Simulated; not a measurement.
# Energy of TaN along an even scaling of the cell

System: TaN (P-62m, 6 atoms in the cell).
Method: DFT, PBEsol, all-electron LAPW, scalar-relativistic, no spin polarisation.

The 8 runs differ only in the geometry, by an even scaling of the cell at fixed fractional positions. The structure derives from an entry of the Crystallography Open Database.

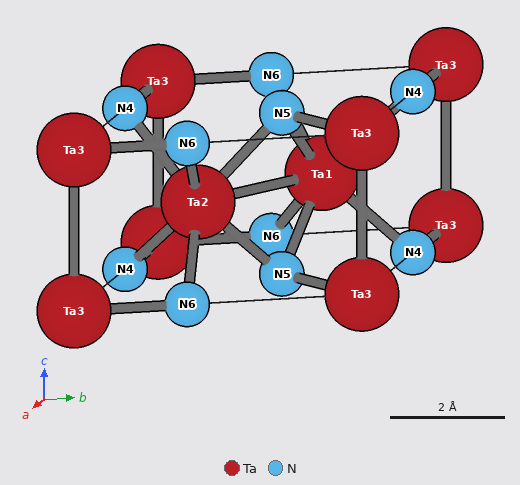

Figure 1. The structure of run 5 (ball-and-stick view of the cell of the calculation, seen slightly off an axis; atoms are numbered from 1 in the order of the input).

## Input of run 5
```yaml
crystal:
  lattice:
    - [5.2132634551, 0.0, 0.0]
    - [-2.6066317275, 4.5148185887, 0.0]
    - [0.0, 0.0, 2.9206711674]
  atoms:
    - { symbol: Ta, position: [0.3333333333, 0.6666666667, 0.5] }
    - { symbol: Ta, position: [0.6666666667, 0.3333333333, 0.5] }
    - { symbol: Ta, position: [0.0, 0.0, 0.0] }
    - { symbol: "N", position: [0.39285, 0.0, 0.0] }
    - { symbol: "N", position: [0.60715, 0.60715, 0.0] }
    - { symbol: "N", position: [0.0, 0.39285, 0.0] }
kpoints:
  mp_grid: { grid: [6, 6, 9] }
  band_path:
    path:
      - [0.0, 0.0, 0.0]
      - [0.5, 0.0, 0.0]
      - [0.3333333333, 0.3333333333, 0.0]
      - [0.0, 0.0, 0.0]
      - [0.0, 0.0, 0.5]
      - [0.5, 0.0, 0.5]
      - [0.3333333333, 0.3333333333, 0.5]
      - [0.0, 0.0, 0.5]
      - [0.5, 0.0, 0.5]
    npoints: 5
scf:
  occupations: { method: fermi_dirac, width: 0.01 }
hamiltonian:
  xc: pbesol
  pseudopotentials: { kind: all_electron, lapw: { basis_error: 0.001 } }
output:
  forces: true
  stress: true
  eigenvalues: true
```

Command:
```bash
dft run input.yaml --threads 2 --pin off --max-ram 8192MiB --backend cpu --events-out ev --progress --plain --runs-dir out
```

Run 2 differs from it as follows:
```diff
-    - [5.2132634551, 0.0, 0.0]
-    - [-2.6066317275, 4.5148185887, 0.0]
-    - [0.0, 0.0, 2.9206711674]
+    - [5.1257760305, 0.0, 0.0]
+    - [-2.5628880152, 4.4390522565, 0.0]
+    - [0.0, 0.0, 2.8716573394]
```

## Results, with one run withheld

| run | volume per atom (Å³) | free energy per atom, from the lowest run given (meV) | pressure (GPa) |
| --- | --- | --- | --- |
| 1 | 10.663 | 30.27 | 18.50 |
| 2 | 10.890 | ? | ? |
| 3 | 11.117 | 0.81 | 2.87 |
| 4 | 11.230 | 0.00 | −0.55 |
| 5 | 11.457 | 5.34 | −6.87 |
| 6 | 11.571 | 11.24 | −9.79 |
| 7 | 11.798 | 28.99 | −15.17 |
| 8 | 12.024 | 53.98 | −20.02 |

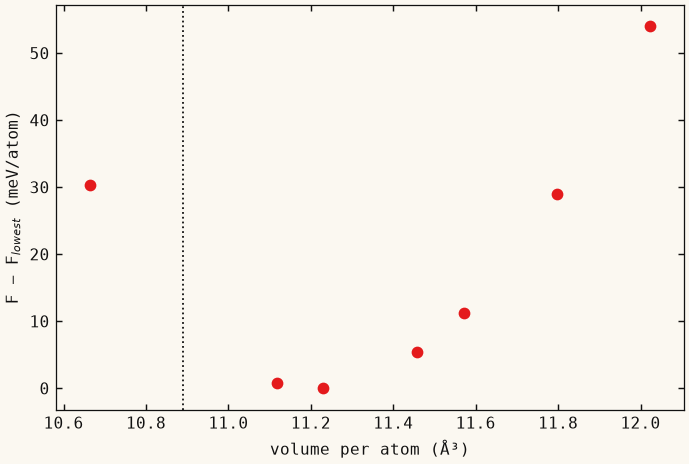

Figure 2. Free energy per atom of the runs given; the dotted line marks run 2.

Estimate the energy of run 2 from the others.

A cubic polynomial in V^(−2/3) (the Birch–Murnaghan form), fitted to the 7 runs given, misses them by at most 0.03 meV per atom. With x = V^(−2/3) − 0.19747 Å⁻², it reads F = 3.007 − 2816.6 x + 6.5382e+05 x² + 1.6358e+05 x³ (meV per atom). At run 2 it gives 10.03 meV per atom, and the run itself gives 10.01. The slope of the fit gives a pressure −dF/dV of 10.26 GPa there, and the run prints 10.27 GPa. The fit has its minimum at 11.212 Å³ per atom, where V d²F/dV² gives 331 GPa. Cell shape and fractional positions are held, so this is the stiffness under even scaling; the relaxed bulk modulus wasn't computed.

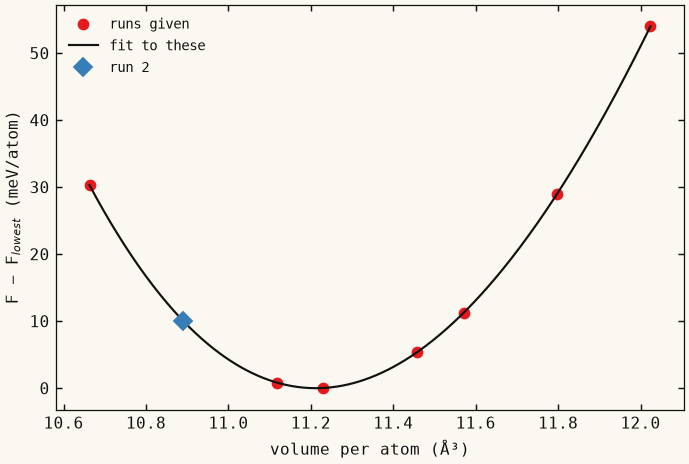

Figure 3. The fit and the withheld run.

## Output, shortened to warnings, some set-up lines, iterations and results (run 2)
```
Basis set: ecut = 438.2244910755243 eV, 1323 PW (Γ), exchange–correlation at level 2
Symmetry: 12 space group operations
k-points: 35 of 324 (time reversal used)
Initial density: superposition of atomic densities (chi_scale 0.1, normalization cell, long waves kept (reshape's long-wave potential 0.01 eV rms))
[...]
SCF iter   1: F=—  HF=-1277797.746382 eV  |F-HF|=—  |Δ(HF+E_count)|=         —  Δρ=1.43e-1  dr2=1.55e1  ethr=9.97e-3  ⟨swp⟩=2.0  Hψ=20239  notcnv=0
SCF iter   2: F=—  HF=-1277792.206198 eV  |F-HF|=—  |Δ(HF+E_count)|=    5.54e0  Δρ=2.76e-2  dr2=2.36e-1  ethr=1.52e-4  ⟨swp⟩=2.0  Hψ=16727  notcnv=0
SCF iter   3: F=—  HF=-1277792.024641 eV  |F-HF|=—  |Δ(HF+E_count)|=         —  Δρ=2.57e-2  dr2=4.78e-1  ethr=1.51e-4  ⟨swp⟩=3.0  Hψ=10695  notcnv=0
SCF iter   4: F=—  HF=-1277792.027486 eV  |F-HF|=—  |Δ(HF+E_count)|=   2.85e-3  Δρ=6.42e-3  dr2=2.38e-2  ethr=1.51e-4  ⟨swp⟩=2.1  Hψ=10396  notcnv=0
SCF iter   5: F=—  HF=-1277791.939439 eV  |F-HF|=—  |Δ(HF+E_count)|=   8.80e-2  Δρ=2.90e-3  dr2=4.25e-3  ethr=1.53e-5  ⟨swp⟩=2.1  Hψ=10398  notcnv=0
SCF iter   6: F=—  HF=-1277791.937979 eV  |F-HF|=—  |Δ(HF+E_count)|=   1.46e-3  Δρ=8.23e-4  dr2=7.86e-4  ethr=2.73e-6  ⟨swp⟩=2.0  Hψ=10395  notcnv=0
SCF iter   7: F=—  HF=-1277791.937830 eV  |F-HF|=—  |Δ(HF+E_count)|=   1.49e-4  Δρ=4.36e-4  dr2=1.54e-4  ethr=5.04e-7  ⟨swp⟩=2.0  Hψ=9837  notcnv=0
SCF iter   8: F=—  HF=-1277791.937797 eV  |F-HF|=—  |Δ(HF+E_count)|=   3.31e-5  Δρ=1.41e-4  dr2=1.14e-5  ethr=9.86e-8  ⟨swp⟩=2.0  Hψ=9837  notcnv=0
SCF iter   9: F=—  HF=-1277791.937794 eV  |F-HF|=—  |Δ(HF+E_count)|=   2.46e-6  Δρ=2.70e-5  dr2=4.57e-7  ethr=7.28e-9  ⟨swp⟩=2.0  Hψ=9837  notcnv=0
SCF iter  10: F=—  HF=-1277791.937794 eV  |F-HF|=—  |Δ(HF+E_count)|=   3.10e-8  Δρ=7.54e-6  dr2=7.82e-8  ethr=2.93e-10  ⟨swp⟩=2.0  Hψ=9837  notcnv=0
SCF iter  11: F=-1277791.937794 eV  HF=-1277791.937794 eV  |F-HF|=3.33e-8  |Δ(HF+E_count)|=   1.56e-7  Δρ=5.43e-6  dr2=2.31e-8  ethr=5.02e-11  ⟨swp⟩=2.0  Hψ=9837  notcnv=0
SCF 1 converged in 11 iterations: F = -1277791.937794 eV  dr2 = 2.31e-8
NSCF: frozen V_eff on 41 k-points
SCF converged after 11 iterations
Free energy (F): -1277791.937794 eV
Harris-Foulkes:  -1277791.937794 eV  (|F-HF|=3.33e-8)
Internal energy: -1277791.936898 eV  (E = F + TS)
E sigma→0 (E₀):  -1277791.937346 eV
Entropy (-TS):   -0.000896 eV (-0.149 meV/atom)
Fermi energy:    25.622514 eV
--- Per-component energies (eV) ---
  E_band       = -17284.723202
  E_kinetic    = 1425719.545737
  E_xc         = -26042.683276
  E_electrostatic = -2677468.799359  (all electrons and nuclei)
  E_smearing   = -0.000896  (= −TS)
  E_closure    = 0.000000  (closes the sum)
  E_atoms      = -1277726.704966  (free atoms, spherical and without spin; not in F)
  Σ components = -1277791.937794   (vs F -1277791.937794, Δ=0.00e0)
  Basis errors (estimates in eV, not in F): energy 4.2e-4 per atom: plane waves 3.8e-4 (2.2e-4 summed), levels above the bands 0.0e0, relativity 1.7e-8, radial functions 4.2e-5, core shells 7.1e-11; eigenvalues (radial functions only) 2.8e-6; not estimated: angular momenta, meshes, grids; target …
--- Forces (eV/Å), atoms counted from 1 ---
  atom   1  Ta    -0.00000000     0.00000000     0.00000000
  atom   2  Ta     0.00000000     0.00000000     0.00000000
  atom   3  Ta    -0.00000000    -0.00000000     0.00000000
  atom   4  N      0.18689559    -0.00000000     0.00000000
  atom   5  N     -0.09344780    -0.16185633     0.00000000
  atom   6  N     -0.09344780     0.16185633     0.00000000
  max |Σ_I F_I| component: 1.67e-16 eV/Å
--- Stress (GPa, compression-positive) ---
       10.380658      -0.000000       0.000000
       -0.000000      10.380658       0.000000
        0.000000       0.000000      10.053490
  P = ⅓ Tr σ = 10.2716 GPa (102.716 kbar)
```

Notes: Spin–orbit coupling is left out, which matters for Ta.

Timing: 8 timed runs behind this (inputs of 6 atoms) took 3.2 to 3.6 min of wall time each (median 3.4 min), on 2 threads of Arm Neoverse V1. The hosts were shared with other jobs. The program was a development build.
